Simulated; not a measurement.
Input of the run:

```yaml
crystal:
  lattice:
    - [3.091102, -2.626306, 0.0]
    - [3.091102, 2.626306, 0.0]
    - [-2.800159, 0.0, 5.130743]
  atoms:
    - { symbol: Nb, position: [0.150302, 0.229092, 0.295059] }
    - { symbol: Nb, position: [0.770908, 0.849698, 0.704941] }
    - { symbol: O, position: [0.362684, 0.791066, 0.353734] }
    - { symbol: O, position: [0.762114, 0.88408, 0.036049] }
    - { symbol: O, position: [0.11592, 0.237886, 0.963951] }
    - { symbol: O, position: [0.208934, 0.637316, 0.646266] }
    - { symbol: O, position: [0.71714, 0.28286, 0.5] }
hamiltonian:
  xc: pbesol
  pseudopotentials: { kind: paw }
kpoints:
  mp_grid: { grid: [7, 7, 5] }
  band_path:
    path:
      - [[0.0, -0.5, 0.5], [0.0, 0.0, 0.0], [-0.5, 0.0, 0.0]]
      - [[-0.5, -0.5, 0.5], [0.0, 0.0, 0.0], [0.5, 0.0, -0.5]]
      - [[0.5, -0.5, 0.0], [0.0, 0.0, 0.0], [0.0, 0.0, -0.5]]
      - [[0.0, -0.5, 0.0], [0.0, 0.0, 0.0]]
    npoints: 10
scf:
  occupations: { method: fermi_dirac, width: 0.05 }
  n_extra_bands: 17
output:
  forces: true
  stress: true
  eigenvalues: true
  fatbands: true
```

System: Nb2O5, space group C2, 7 atoms in the primitive cell.

Level of theory: PBEsol, built-in PAW, no spin polarisation, no spin-orbit coupling, 7×7×5 k mesh, 420 eV cutoff, Fermi-Dirac smearing of 0.05 eV.

What does the calculation give for the electronic structure? The path is X–Γ–Y|L–Γ–Z|N–Γ–M|R–Γ.

The material is gapped. The gap along this path is 1.84 eV and indirect, from the valence-band top at Γ to the conduction-band bottom at Y; the smallest direct gap is 2.39 eV, between N and Γ. The top valence level at Γ is a single band, not degenerate (spin aside). The top valence band spans 0.8 eV and the lowest conduction band 1.3 eV. The direct gaps are 3.17 eV at X and 2.91 eV at Γ.

The PAW data sets were made with another functional. LDA, GGA and most meta-GGA functionals understate gaps. The cell is at −12 GPa in this functional. The cell comes from a database of computed structures, and whether it is the stable form of this composition wasn't checked. In reduced coordinates of the cell that was run, X is (0, −0.5, 0.5), Y is (−0.5, 0, 0), L is (−0.5, −0.5, 0.5), Z is (0.5, 0, −0.5), N is (0.5, −0.5, 0), M is (0, 0, −0.5) and R is (0, −0.5, 0).

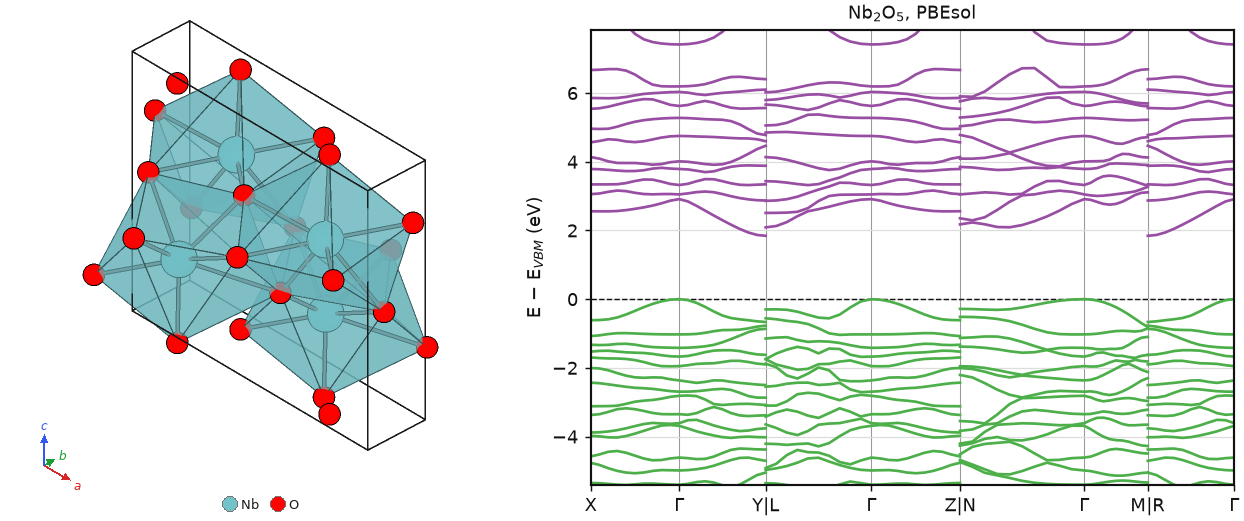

Band structure, beside the structure. Energies are counted from the top of the valence band.

Time and hardware: the PBEsol band structure behind this (7 atoms in its input) needed 16 s of wall time on 4 threads of Arm Neoverse V1, with a peak memory of 0.5 GiB. Launch command: `dft run input.yaml --threads 4 --pin off --max-ram 11264MiB --backend cpu --events-out ev --progress --plain --runs-dir out`. The host was shared, so the time is rough. The program was a development build.
